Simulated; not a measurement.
**BC28 (cell with a defect): density, localisation and related maps**

```cif
data_structure
_symmetry_space_group_name_H-M 'P 1'
_symmetry_Int_Tables_number 1
_cell_length_a 6.5258
_cell_length_b 6.5258
_cell_length_c 9.3668
_cell_angle_alpha 69.614
_cell_angle_beta 69.614
_cell_angle_gamma 60.000
_cell_volume 316.27
loop_
_atom_site_label
_atom_site_type_symbol
_atom_site_fract_x
_atom_site_fract_y
_atom_site_fract_z
_atom_site_occupancy
C1 C 0.36579 0.76013 0.22185 1
C2 C 0.22736 0.47481 0.21792 1
C3 C 0.08209 0.19216 0.21720 1
C4 C 0.94049 0.90555 0.21780 1
C5 C 0.80198 0.61787 0.21706 1
C6 C 0.65532 0.33281 0.21767 1
C7 C 0.51151 0.05018 0.21811 1
C8 C 0.70198 0.09666 0.21797 1
C9 C 0.56084 0.80875 0.22207 1
C10 C 0.41784 0.52136 0.21767 1
C11 C 0.27425 0.23865 0.21797 1
C12 C 0.12788 0.95419 0.21732 1
C13 C 0.98906 0.66603 0.21775 1
C14 C 0.84793 0.37982 0.21700 1
C15 C 0.16078 0.60403 0.78896 1
C16 C 0.01881 0.31922 0.78629 1
C17 C 0.87595 0.03350 0.78621 1
C18 C 0.73310 0.74772 0.78638 1
C19 C 0.58973 0.46183 0.78731 1
C20 C 0.44726 0.17643 0.78629 1
C21 C 0.30420 0.89011 0.78732 1
C22 C 0.49498 0.93827 0.78621 1
C23 C 0.35122 0.65165 0.78887 1
C24 C 0.20881 0.36658 0.78745 1
C25 C 0.06644 0.08106 0.78628 1
C26 C 0.92335 0.79491 0.78733 1
C27 C 0.78057 0.50963 0.78642 1
C28 C 0.63781 0.22406 0.78620 1
B1 B 0.40263 0.71069 0.41701 1
```

Computed without spin polarisation.

These are results of an electronic-structure code, DFT PBE, scalar-relativistic, plane waves, PAW, not measurements.

Core electrons are frozen (PAW), and the valence fields are smoothed inside the atomic spheres.

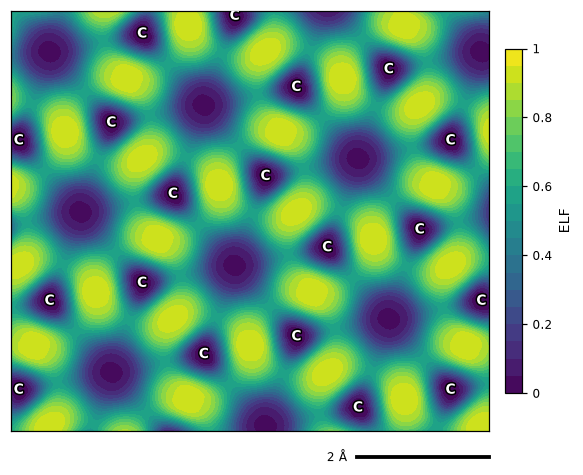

Figure 1. ELF on the (001) plane of the calculation cell.

> What do the fields say about this system?

The plane passes through C nuclei. C–C (1.42 Å): the ELF peaks at about 0.95 between the atoms.

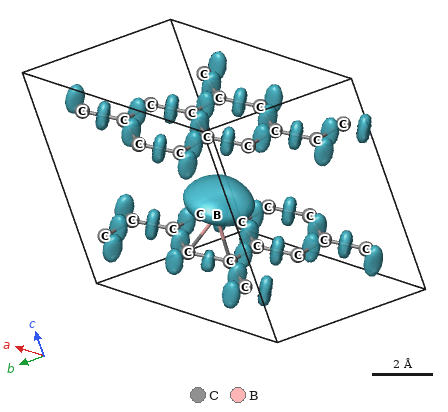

Figure 2. Isosurface of the electron localisation function at 0.85 (cyan), seen at an oblique angle. Only the valence region is drawn (cores and ρ < 0.01 e/Å³ removed). Sticks mark near contacts.

> Identify the bonds, lone pairs and shells in this picture.

The surface consists of 42 regions between bonded C–C atoms and one lobe on B, pointing away from the bonds (lone pairs), counted in one cell of 29 atoms. Any copies at cell faces, edges or corners count once.


C–C (1.40 Å): the ELF peaks at about 0.95 between the atoms. B–C (1.82 Å): the ELF peaks at about 0.75 between the atoms.

> Does the calculation give a band gap?

It has no gap at the Fermi level at this level of theory.

Cost: a run of the PBE relaxation behind this (29 atoms in its input) took 3.5 min (wall time) on 4 threads of AMD EPYC 9R45 (Zen 5), with a peak memory of 1.4 GiB. The command was `dft run input.yaml --threads 4 --pin off --max-ram 10240MiB --backend cpu --events-out ev --progress --plain --runs-dir out`. The host was shared, and the program was a development build.
